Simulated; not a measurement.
```
Br C Gd
1.0
     3.67065    0.00000    0.00000
    -1.83532    3.17887    0.00000
     0.00000    0.00000   14.07038
Br C Gd
2 2 4
Direct
  0.33333 0.66667 0.75000
  0.66667 0.33333 0.25000
  0.00000 0.00000 0.00000
  0.00000 0.00000 0.50000
  0.33333 0.66667 0.09200
  0.66667 0.33333 0.59200
  0.66667 0.33333 0.90800
  0.33333 0.66667 0.40800
```

Space group P6₃/mmc; a cell that goes back to a database of computed crystals (as listed there, or changed since), not necessarily the ambient phase; spin-polarised.

All numbers below come from an electronic-structure code, DFT PBEsol, scalar-relativistic, plane waves, PAW.

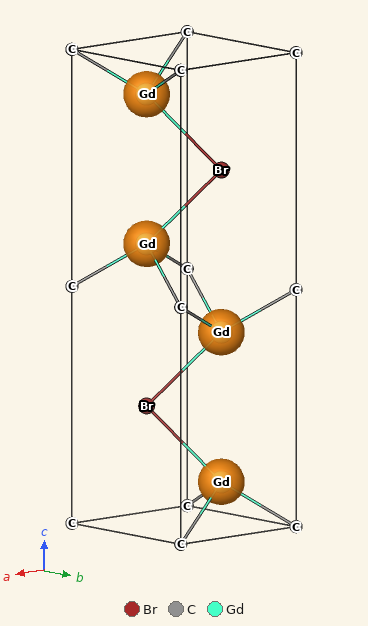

Gd2CBr. Isosurface of the magnetisation density (up minus down) at +1.5 e/Å³ (orange), seen at an oblique angle. Sticks mark near contacts.

Core electrons are frozen (PAW), and the valence fields are smoothed inside the atomic spheres.

### Where is the spin, and how is it ordered?

The largest spin moments sit on Gd: +6.9 μB (×4) in one cell of 8 atoms, with smaller moments on other sites: C (up to −0.11 μB): parallel moments (a ferromagnetic arrangement) in this solution. The cell of the calculation (8 atoms) carries 28.8 μB of net spin moment.

Time and hardware: the PBEsol cell relaxation behind this (8 atoms in its input) took 63 s of wall time on 8 threads of Arm Neoverse V2, with a peak memory of 1.2 GiB. Launch command: `dft run input.yaml --threads 8 --pin off --max-ram 14336MiB --backend cpu --events-out ev --progress --plain --runs-dir out`. The host was shared with other jobs. The program was a development build.
